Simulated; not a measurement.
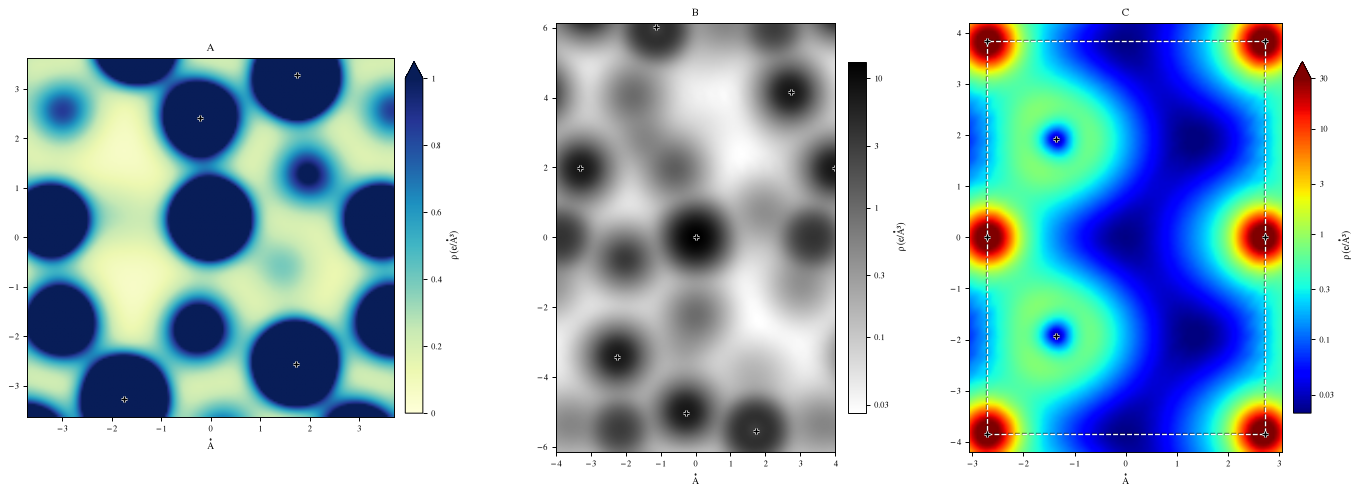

The valence pseudo-density of 3 systems, each on a plane through atoms (crosses mark nuclei in the plane).

Theory: DFT PBEsol, scalar-relativistic, plane waves, PAW.

System 1: GaP, the (110) plane of the conventional cell. Space group F-43m; a cell that goes back to a database of computed crystals (as listed there, or changed since), not necessarily the ambient phase.

```cif
data_structure
_symmetry_space_group_name_H-M 'P 1'
_symmetry_Int_Tables_number 1
_cell_length_a 5.4384
_cell_length_b 5.4384
_cell_length_c 5.4384
_cell_angle_alpha 90.000
_cell_angle_beta 90.000
_cell_angle_gamma 90.000
_cell_volume 160.85
loop_
_atom_site_label
_atom_site_type_symbol
_atom_site_fract_x
_atom_site_fract_y
_atom_site_fract_z
_atom_site_occupancy
Ga1 Ga 0.50000 0.50000 0.00000 1
Ga2 Ga 0.00000 0.50000 0.50000 1
Ga3 Ga 0.00000 0.00000 0.00000 1
Ga4 Ga 0.50000 0.00000 0.50000 1
P1 P 0.25000 0.75000 0.25000 1
P2 P 0.75000 0.75000 0.75000 1
P3 P 0.75000 0.25000 0.25000 1
P4 P 0.25000 0.25000 0.75000 1
```

System 2: Zr₇ScO₁₆ (cell charge −1, with a compensating background) (cell with a defect), the (010) plane of the calculation cell. 

```
Sc Zr O
1.0
     4.25119    0.00000    5.21496
    -5.12821    5.21126    0.00738
    -5.12821   -5.21126    0.00738
Sc Zr O
1 7 16
Direct
  0.79392 0.01276 0.05382
  0.79023 0.51151 0.55620
  0.29498 0.56077 0.01240
  0.28831 0.05422 0.51151
  0.71117 0.94448 0.48745
  0.70807 0.44369 0.98787
  0.20647 0.48387 0.44074
  0.20958 0.98902 0.94607
  0.84348 0.96790 0.80118
  0.83942 0.46556 0.30444
  0.33947 0.80174 0.46698
  0.34183 0.30564 0.97026
  0.02340 0.36967 0.10667
  0.01992 0.85947 0.60312
  0.47523 0.89277 0.13857
  0.47939 0.39469 0.63578
  0.52161 0.60480 0.36428
  0.51752 0.10730 0.86331
  0.98189 0.13816 0.39897
  0.97763 0.63647 0.89158
  0.65801 0.69472 0.03193
  0.65893 0.19596 0.53403
  0.15675 0.53037 0.69451
  0.16281 0.03447 0.19833
```

System 3: GdZr₇O₁₆ (cell with a defect), the (101) plane of the calculation cell. Spin-polarised.

```
Gd Zr O
1.0
     4.25119    0.00000    5.21496
    -5.12821    5.21126    0.00738
    -5.12821   -5.21126    0.00738
Gd Zr O
1 7 16
Direct
  0.79181 0.01870 0.05071
  0.78855 0.51359 0.55391
  0.28814 0.55625 0.01417
  0.29221 0.05768 0.51407
  0.70998 0.94244 0.47935
  0.70586 0.44571 0.98517
  0.21117 0.48854 0.44648
  0.20825 0.98265 0.93850
  0.84336 0.95635 0.78933
  0.83509 0.45796 0.30356
  0.34402 0.80473 0.47320
  0.33144 0.30090 0.96974
  0.02382 0.37918 0.10924
  0.01690 0.85306 0.59421
  0.46930 0.89022 0.13933
  0.48414 0.39909 0.63726
  0.51735 0.60340 0.36181
  0.50372 0.11194 0.85459
  0.99425 0.14535 0.41094
  0.97614 0.63793 0.89057
  0.65526 0.68443 0.04224
  0.66736 0.19744 0.54102
  0.16288 0.53762 0.69868
  0.17898 0.03485 0.20195
```

Q: Which map belongs to which system?

A: Panel A is system 2, Zr₇ScO₁₆: the plane holds Zr and O. Panel B is system 3, GdZr₇O₁₆: the plane holds Gd, Zr and O. Zr–O (2.07 Å): ρ at the midpoint is about 0.73 e/Å³. Panel C is system 1, GaP: the plane holds Ga and P. Ga–P (2.35 Å): ρ is about 0.55 e/Å³ halfway.

Wall times: PBEsol cell relaxation (2 atoms), 1.8 s; PBEsol relaxation (2 runs, 24 atoms), 13 to 46 s each. They ran on 8 threads of Arm Neoverse V2. Launch command: `dft run input.yaml --threads 8 --pin off --max-ram 16384MiB --backend cpu --events-out ev --progress --plain --runs-dir out`. The times give a sense of scale, and aren't a controlled comparison. The hosts were shared with other jobs. The program was a development build.
